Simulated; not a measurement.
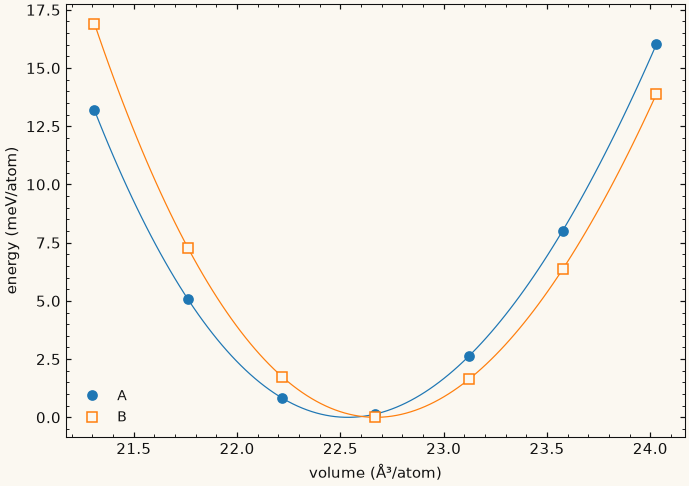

The figure compares two calculations of the energy against volume, each curve from its own zero. The first is for MgS, space group P6_3mc (No. 186).

The cell holds 4 atoms.

How it was computed, with an electronic-structure code: all-electron LAPW DFT, no spin polarisation; energies at scaled volumes of the given cell, shape and fractions fixed, counted from the fit's minimum, third-order Birch-Murnaghan fit. Level: r2SCAN.

| setting | value |
| --- | --- |
| k mesh | 8×8×4 |
| occupations | Fermi–Dirac |
| smearing width | 0.05 eV |
| potentials | all electron LAPW, scalar relativistic |
| program settings | basis error eV/atom 0.002 |

In the second, the level changes from r2SCAN to PBEsol.

Question: Which of A and B is the second calculation, and what did the change do?

Answer: A. The equilibrium volume falls from 22.67 to 22.54 Å³/atom (−0.6 %) and the bulk modulus falls from 60.0 to 57.7 GPa (−3.8 %).

For both, limits of the calculation: the atomic fractions, and in a volume scan the shape, are frozen while scaling, which makes layered, chain and framework solids too stiff.

V0 and the bulk modulus come from third-order Birch–Murnaghan fits.

Wall-clock times with 4 atoms in the input: r2SCAN equation of state, 62 s on 2 threads of Arm Neoverse V2; PBEsol equation of state, 69 s on 2 threads of Arm Neoverse V1. The times give a sense of scale, and aren't a controlled comparison. The hosts were shared, so the times are rough. The program was a development build.
